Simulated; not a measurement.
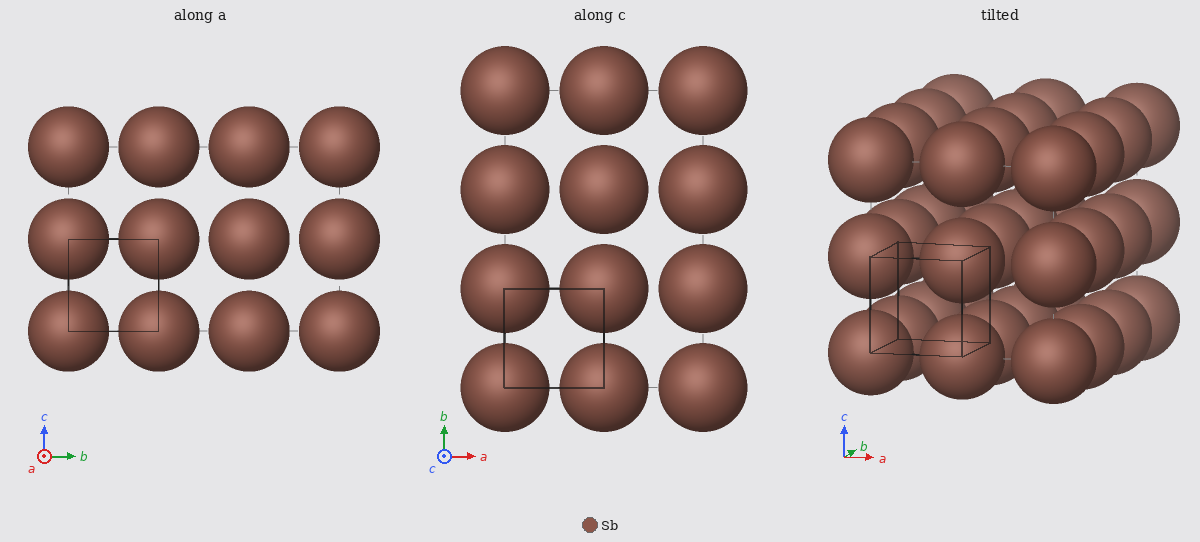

View along the a axis, along the c axis and slightly off an axis, drawn as a space-filling model. A block of 2×3×2 cells is shown, with one unit cell in solid outline. Cell: a = 3.097 Å, b = 3.097 Å, c = 3.160 Å, α = 90.00°, β = 90.00°, γ = 90.00°.

What can be read from this drawing?

- The element is antimony.
- Strictly the space group is P4/mmm (No. 123, within 0.01 Å). It is a distorted form of a primitive cubic structure, space group Pm-3m (No. 221) within 0.25 Å: simple cubic (α-Po type).
- The cell holds one atom.
- Around each Sb lie six Sb in an octahedral arrangement at about 3.1 to 3.2 Å.

The model was built from a structure as deposited in the Crystallography Open Database. The cell was then strained or its atoms displaced on purpose. An electronic-structure calculation with the program was run on it.

Time and hardware: the run behind this took 12 s of wall time on one thread of Intel Xeon Platinum 8488C (Sapphire Rapids), with a peak memory of 0.39 GiB. The host was shared, so the time is rough. The program was a development build.
